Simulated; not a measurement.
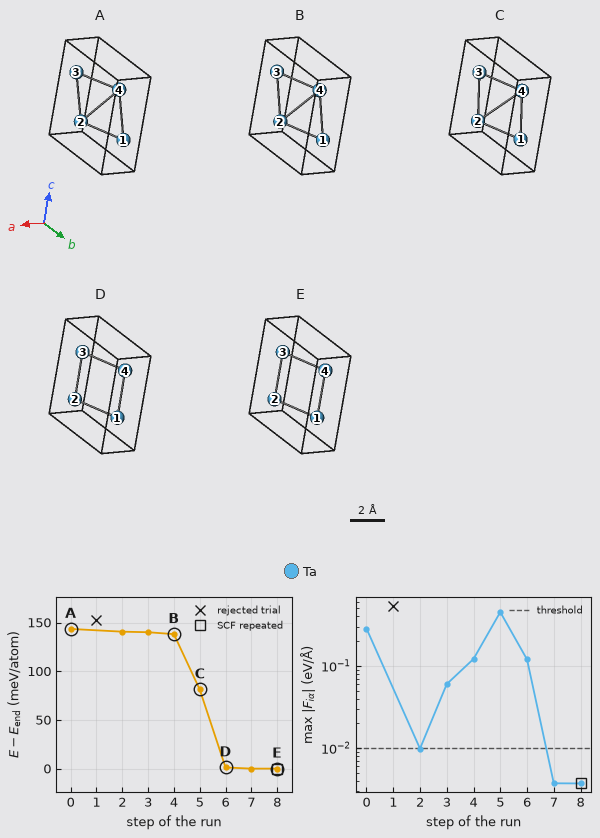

Frames of a relaxation of solid Ta (set up in P1), marked on the history of the run. Style: ball-and-stick. Shown: the cell of the calculation, from a free direction.

Case: a zone-boundary wave of random shape, sigma 0.02 Å; relaxed back.

Level of theory: DFT LDA, scalar-relativistic, plane waves, PAW.

Input file:
```yaml
crystal:
  lattice:
    - [-2.8385205507, 0.0, 0.0]
    - [0.0, 4.9164618122, 0.0]
    - [1.4192602754, -2.4582309061, -5.0658835793]
  atoms:
    - { symbol: Ta, position: [0.1266184921, 0.7924477797, 0.2510223655] }
    - { symbol: Ta, position: [0.6233815079, 0.2908855537, 0.2489776345] }
    - { symbol: Ta, position: [0.8762533969, 0.2091024636, 0.7445836923] }
    - { symbol: Ta, position: [0.3737466031, 0.707564203, 0.7554163077] }
basis:
  ecutwfc: 420
kpoints:
  mp_grid: { grid: [12, 12, 12] }
hamiltonian:
  xc: lda
scf:
  occupations: { method: gaussian, width: 0.15 }
output:
  forces: true
  stress: true
  eigenvalues: true
relax:
  adjacent_minimum: "off"
  f_tol: 0.01
  max_steps: 80
```

Launched with:
```bash
dft run input.yaml --threads 1 --pin off --max-ram 2560MiB --backend cpu --events-out ev --progress --plain --runs-dir out
```

Question: What happens along the run?

Answer: The largest moves, 0.41 Å, are those of Ta1, Ta2, Ta3 and Ta4. Ta3 goes along [−3 1 0]. The cell stays as it was. Some distances before and after: Ta1–Ta3 2.990 → 3.529 Å, Ta1–Ta4 3.000 → 3.529 Å, Ta2–Ta3 3.034 → 3.529 Å, Ta2–Ta4 3.044 → 3.529 Å. The space group (tolerance 0.01 Å) goes from P1 (No. 1) to Fmmm (No. 69). The energy falls by 143 meV per atom in 6 accepted moves (8 points after the start). Largest force component: 0.28 eV/Å at the start, 0.0037 eV/Å at the end. The line search rejected the trial step at point 1 of the run, counted from 0. 1 step only repeated the SCF at the same geometry. The forces were under the threshold at step 2 (counted from 0), but the run went on from there. The run took 5.6 min on 1 thread of AMD EPYC 9R45 96-Core Processor (Zen 5) (shared host), peak memory 1.6 GiB. From step 0 to 4: Ta3 moves most (0.06 Å), energy −5.3 meV per atom. From step 4 to 5: Ta atoms move most (0.15 Å), energy −56.8 meV per atom. From step 5 to 6: Ta atoms move most (0.20 Å), energy −80.1 meV per atom. From step 6 to 8: Ta3 moves most (0.02 Å), energy −1.2 meV per atom.

```json
{"step": "0", "E − E(0), meV/atom": "0.00", "largest force component, eV/Å": "0.2847", "note": ""}
{"step": "1", "E − E(0), meV/atom": "8.70", "largest force component, eV/Å": "0.5413", "note": "rejected"}
{"step": "2", "E − E(0), meV/atom": "-2.82", "largest force component, eV/Å": "0.0098", "note": ""}
{"step": "3", "E − E(0), meV/atom": "-3.38", "largest force component, eV/Å": "0.0601", "note": ""}
{"step": "4", "E − E(0), meV/atom": "-5.35", "largest force component, eV/Å": "0.1214", "note": ""}
{"step": "5", "E − E(0), meV/atom": "-62.18", "largest force component, eV/Å": "0.4518", "note": ""}
{"step": "6", "E − E(0), meV/atom": "-142.24", "largest force component, eV/Å": "0.1198", "note": ""}
{"step": "7", "E − E(0), meV/atom": "-143.44", "largest force component, eV/Å": "0.0037", "note": ""}
{"step": "8", "E − E(0), meV/atom": "-143.44", "largest force component, eV/Å": "0.0037", "note": "same geometry, SCF repeated"}
```
